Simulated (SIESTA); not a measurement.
**Energy of FeP2 along an even scaling of the cell**

System: FeP2 (Pnnm, 6 atoms in the cell).
Method: Kohn-Sham DFT of a periodic cell, LDA, PseudoDojo 0.4 standard, converted to PSML, spin-polarised (SIESTA 5.4.2).

The 7 runs differ only in the geometry, by an even scaling of the cell at fixed fractional positions. The structure derives from a Materials Project entry.

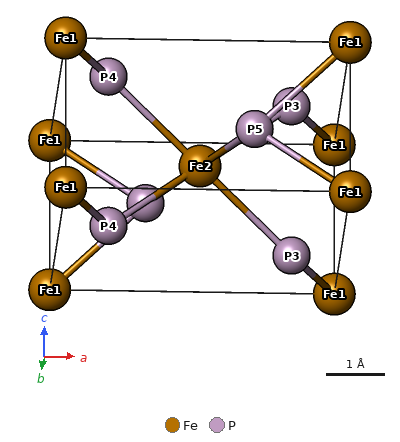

Figure 1. The structure of run 4 (ball-and-stick view of the cell of the calculation, seen at an oblique angle; atoms are numbered from 1 in the order of the input). An atom can appear more than once, as a periodic image.

## Input of run 4
```
SystemName                      FeP2
SystemLabel                     FeP2
NumberOfSpecies                 2
NumberOfAtoms                   6
%block ChemicalSpeciesLabel
  1  26 Fe
  2  15 P
%endblock ChemicalSpeciesLabel

LatticeConstant                 1.0 Ang
%block LatticeVectors
     4.9182237300     0.0000000000     0.0000000000
     0.0000000000     5.6270302300     0.0000000000
     0.0000000000     0.0000000000     2.7153652800
%endblock LatticeVectors
AtomicCoordinatesFormat         Fractional
%block AtomicCoordinatesAndAtomicSpecies
     0.0000000000     0.0000000000     0.0000000000  1  Fe
     0.5000000000     0.5000000000     0.5000000000  1  Fe
     0.8290004600     0.6305996500     0.0000000000  2  P
     0.1709995400     0.3694003500     0.0000000000  2  P
     0.6709995400     0.1305996500     0.5000000000  2  P
     0.3290004600     0.8694003500     0.5000000000  2  P
%endblock AtomicCoordinatesAndAtomicSpecies

%block kgrid.MonkhorstPack
    4   0   0  0.0
    0   4   0  0.0
    0   0   8  0.0
%endblock kgrid.MonkhorstPack
XC.Functional                   LDA
XC.Authors                      PW92
PAO.BasisSize                   DZP
PAO.EnergyShift                 0.003 Ry
Mesh.Cutoff                     800 Ry
Spin                            polarized
%block DM.InitSpin
    1   3.000
    2   3.000
    3   0.000
    4   0.000
    5   0.000
    6   0.000
%endblock DM.InitSpin
OccupationFunction              FD
ElectronicTemperature           0.05 eV
MaxSCFIterations                200
SCF.MustConverge                false
SCF.Mixer.Method                Pulay
SCF.Mixer.Weight                0.1
SCF.Mixer.History               10
SCF.DM.Tolerance                5.0e-05
SCF.H.Tolerance                 1.0e-03 eV
WriteForces                     true
Charge.Mulliken                 end
%block PAO.Basis
  Fe 5
  n=3 0 2
    2.635 0.000
  n=4 0 2
    7.489 0.000
  n=3 1 2
    2.949 0.000
  n=4 1 1
    7.489
  n=3 2 2
    4.849 0.000
%endblock PAO.Basis
```

Command:
```bash
siesta < FeP2.fdf > FeP2.out 2>&1
```

Run 5 differs from it as follows:
```diff
-     4.9182237300     0.0000000000     0.0000000000
-     0.0000000000     5.6270302300     0.0000000000
-     0.0000000000     0.0000000000     2.7153652800
+     4.9507956973     0.0000000000     0.0000000000
+     0.0000000000     5.6642964169     0.0000000000
+     0.0000000000     0.0000000000     2.7333483556
```

## Results, with one run withheld

| run | volume per atom (Å³) | free energy per atom, from the lowest run given (meV) | pressure (GPa) | gap on the mesh (eV) |
| --- | --- | --- | --- | --- |
| 1 | 11.773 | 12.34 | 8.85 | 0.37 |
| 2 | 12.024 | 2.54 | 3.84 | 0.35 |
| 3 | 12.274 | 0.00 | −0.51 | 0.33 |
| 4 | 12.525 | 4.00 | −4.55 | 0.32 |
| 5 | 12.775 | ? | ? | ? |
| 6 | 13.026 | 29.30 | −11.32 | 0.29 |
| 7 | 13.276 | 49.31 | −14.22 | 0.28 |

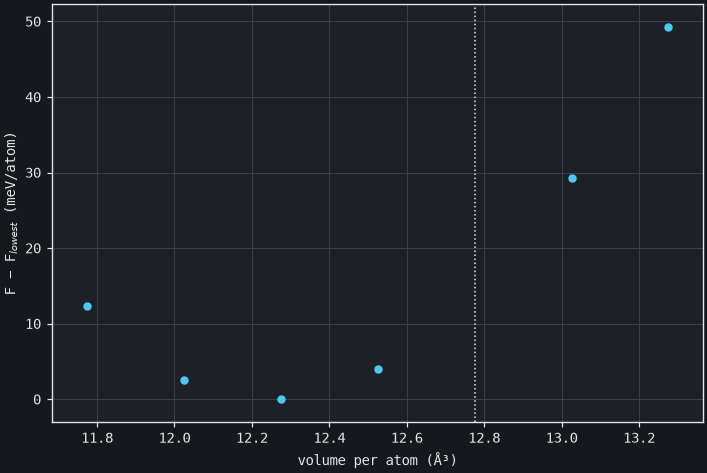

Figure 2. Free energy per atom of the runs given; the dotted line marks run 5.

Fit the runs given and predict run 5.

A cubic polynomial in V^(−2/3) (the Birch–Murnaghan form), fitted to the 6 runs given, misses them by at most 0.03 meV per atom. With x = V^(−2/3) − 0.18602 Å⁻², it reads F = 2.4835 − 2263.1 x + 5.0295e+05 x² + 95592 x³ (meV per atom). At run 5 it gives 13.96 meV per atom, and the run itself gives 14.03. The slope of the fit gives a pressure −dF/dV of −8.12 GPa there, and the run prints −8.16 GPa. The fit has its minimum at 12.241 Å³ per atom, where V d²F/dV² gives 208 GPa. Cell shape and fractional positions are held, so this is the stiffness under even scaling; the relaxed bulk modulus wasn't computed. The gap on the mesh goes, without turning, from 0.37 eV in run 1 to 0.28 eV in run 7; run 5 has 0.30 eV. These are gaps of this functional on this mesh, which can miss the band edges; they aren't the measured gap.

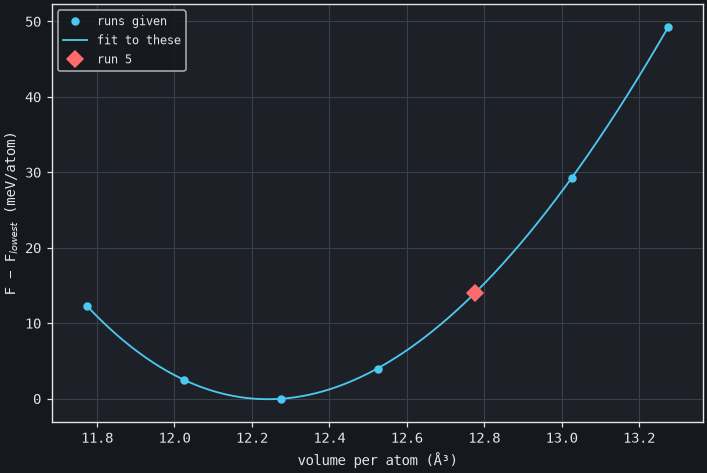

Figure 3. The fit and the withheld run.

## Some lines of the output (run 5)
```
[...]
outcell: Cell volume (Ang**3)        :     76.6507
stepf: Fermi-Dirac step function
siesta: Etot    =     -7569.036948
siesta: FreeEng =     -7569.053228
        iscf     Eharris(eV)        E_KS(eV)     FreeEng(eV)     dDmax    Ef(eV) dHmax(eV)
siesta: E_KS(eV) =            -7576.0306
siesta: E_KS - E_eggbox =     -7576.0306
siesta: Etot    =     -7576.030644
siesta: FreeEng =     -7576.032822
siesta:         Fermi =      -6.011758
siesta: Cell volume =         76.650671 Ang**3
    Orbital volume contribution        =           4.937756 eV
```

Notes: Points of doubt noted for this run: mulliken charges of long orbitals. With a small basis of atomic orbitals these values can differ much from converged plane-wave results.

Time and hardware: 6 of the runs behind this (LDA single point; inputs of 6 atoms) needed 4.9 to 5.9 min of wall time each (median 5.4 min), on one thread of Arm Neoverse V2. The hosts were shared, so the times are rough.
